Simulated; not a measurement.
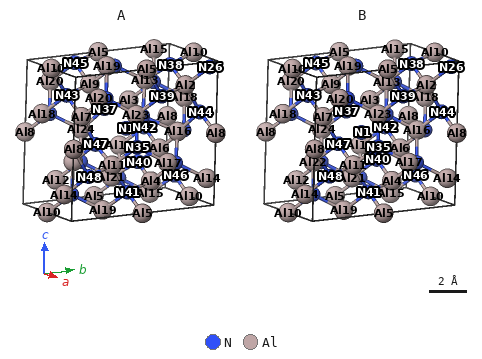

Two geometries of a defect cell of composition Al23N25, drawn at one scale. One is the start of a relaxation, the other its converged end. The picture is a ball-and-stick view of the cell of the calculation (origin shifted), seen slightly off an axis.

Theory: DFT PBE, scalar-relativistic, plane waves, PAW. Settings: plane-wave cutoff 420 eV; k-point mesh 2 × 2 × 2; occupations gaussian; smearing width 0.01 eV; mesh shifted by (0.5, 0.5, 0.5); no spin polarisation; atoms relaxed in a fixed cell; force threshold 0.025 eV/Å; at most 45 steps.

Q: Which one is relaxed?

A: Structure A is the relaxed one. Case: N on a Al site (b), charge +0, atoms relaxed at the host's cell. The atom that moves furthest is an N atom (0.43 Å along [1 1 1]). By element the largest moves are N 0.43 Å, Al 0.13 Å. The lattice vectors keep their values. Some distances before and after: N–N 1.915 → 1.282 Å, N–N 1.902 → 2.246 Å, Al–N 1.902 → 2.091 Å, Al–N 1.902 → 1.838 Å. New near contacts form: N–N (1.91 → 1.28 Å). Bond angles that change, for instance: Al–N–Al 110.7° → 118.2°, N–Al–N 108.2° → 115.6°, Al–N–Al 108.2° → 114.4°. Over 11 accepted moves (13 points after the start) the energy falls by 0.612 eV per cell of the calculation. Largest force component: 0.44 eV/Å at the start, 0.012 eV/Å at the end. The line search rejected the trial step at point 6 of the run, counted from 0. 1 step only repeated the SCF at the same geometry.

Limits of the set-up: the periodic images lie only 8.0 Å apart, so the values are limited by the cell's size.

Run time: a run of the PBE relaxation behind this (48 atoms in its input) needed 1.9 min (wall time) on 4 threads of Arm Neoverse V1, with a peak memory of 1 GiB. Launch command: `dft run input.yaml --threads 4 --pin off --max-ram 6144MiB --backend cpu --events-out ev --progress --plain --runs-dir out`. The machine was shared with other jobs. The program was a development build.
